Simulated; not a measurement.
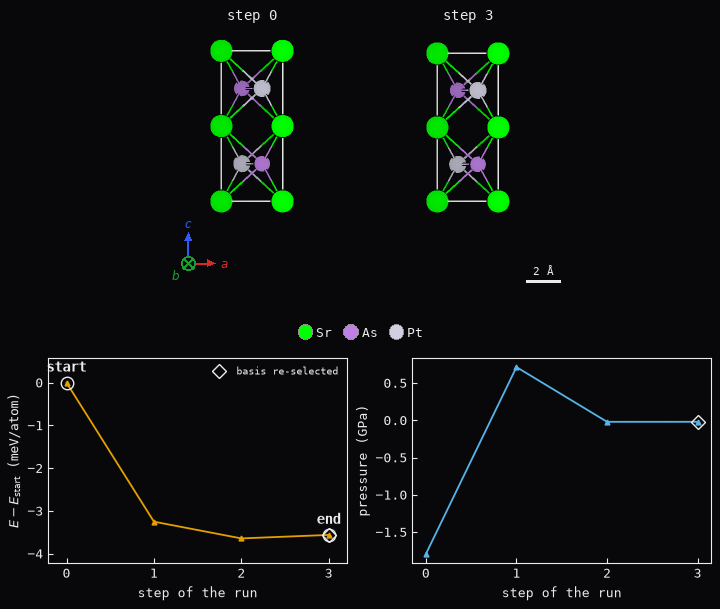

First and last geometry of a relaxation of crystalline SrAsPt (set up in P6_3/mmc), with the history of the run. The picture is a ball-and-stick view of the cell of the calculation, seen along the b axis.

Computed with an electronic-structure code, DFT PBEsol, scalar-relativistic, plane waves, PAW.

The input:
```yaml
crystal:
  lattice:
    - [4.2575144089, 0.0, 0.0]
    - [-2.1287572044, 3.687115635, 0.0]
    - [0.0, 0.0, 9.06349631]
  atoms:
    - { symbol: Sr, position: [0.0, 0.0, 0.5] }
    - { symbol: Sr, position: [0.0, 0.0, 0.0] }
    - { symbol: As, position: [0.33333333, 0.66666667, 0.75] }
    - { symbol: As, position: [0.66666667, 0.33333333, 0.25] }
    - { symbol: Pt, position: [0.33333333, 0.66666667, 0.25] }
    - { symbol: Pt, position: [0.66666667, 0.33333333, 0.75] }
basis:
  ecutwfc: 420
kpoints:
  mp_grid: { grid: [12, 12, 4] }
hamiltonian:
  xc: pbesol
scf:
  occupations: { method: gaussian, width: 0.1 }
output:
  forces: true
  stress: true
  eigenvalues: true
relax:
  adjacent_minimum: "off"
  f_tol: 0.005
  max_steps: 80
  cell: { stress_tol: 0.05 }
```

Command:
```bash
dft run input.yaml --threads 2 --pin off --max-ram 5120MiB --backend cpu --events-out ev --progress --plain --runs-dir out
```

Did the run converge, and what did it change?

Answer. It converged. The energy falls by 3.6 meV per atom in 2 accepted moves (3 points after the start). All forces vanish by symmetry, so only the cell relaxes. Pressure: −1.79 GPa at the start and −0.02 GPa at the end. The SCF was repeated once at an unchanged geometry on a basis and grid sized afresh for the cell, which shifted the energy by 0.1 meV per atom at most. No atom moves by more than 0.005 Å relative to the cell. The drawn cell changes as follows: a = b 4.258 → 4.239 Å (−0.4 %), c 9.063 → 8.909 Å (−1.7 %); the volume changes by −2.5 %. Near-neighbour distances that change, for instance: Sr1–As3 3.343 → 3.309 Å, Sr1–Pt5 3.343 → 3.309 Å, As3–Pt6 2.458 → 2.448 Å. The space group stays P6_3/mmc (No. 194). The run took 24 s on 2 threads of Intel(R) Xeon(R) 6975P-C (Granite Rapids), on a shared host, peak memory 0.7 GiB.
